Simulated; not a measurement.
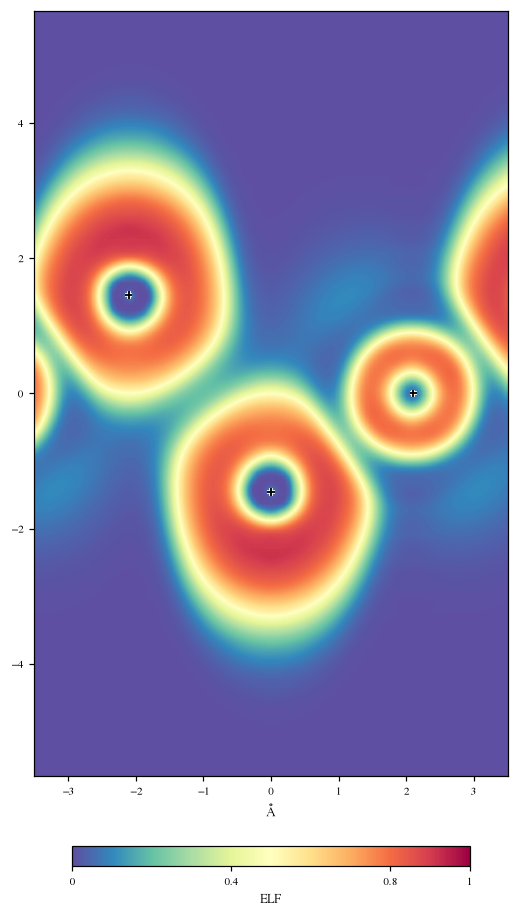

The ELF on a plane through atoms (crosses mark nuclei in the plane).

All numbers below come from DFT PBE+D3(BJ), scalar-relativistic, plane waves, PAW.

Candidates:
A. WSe$_{2}$, a = 3.28 Å, b = 3.28 Å, c = 12.79 Å, α = 90.00°, β = 90.00°, γ = 120.00°. Space group P6₃/mmc; a cell that goes back to a database of computed crystals (as listed there, or changed since), not necessarily the ambient phase; PAW files of the earlier set (soft_1).
B. HfO$_{2}$ (slab), a = 3.11 Å, b = 3.11 Å, c = 22.16 Å, α = 90.00°, β = 90.00°, γ = 120.00°. PAW files of the earlier set (soft_1).
C. ZrS$_{2}$ (slab), a = 3.65 Å, b = 3.65 Å, c = 31.84 Å, α = 90.00°, β = 90.00°, γ = 120.00°. PAW files of the earlier set (soft_1).

Question: Which candidate gave the map?

Answer: Candidate C: ZrS$_{2}$ on the (110) plane of the calculation cell, a cut from vacuum to vacuum, which holds S and Zr. Zr–S (2.56 Å): the ELF peaks at about 0.85 in the valence shell of S, 0.8 Å from its nucleus, and is about 0.40 at the midpoint.

Wall times: PBE+D3(BJ) single point (6 atoms), 53 s; PBE+D3(BJ) cell relaxation (2 runs, 3 to 6 atoms), 15 s to 13 min each. They ran on one thread of various Arm Neoverse and Intel Xeon processors. This isn't a like-for-like benchmark. The hosts were shared with other jobs. The program was a development build.
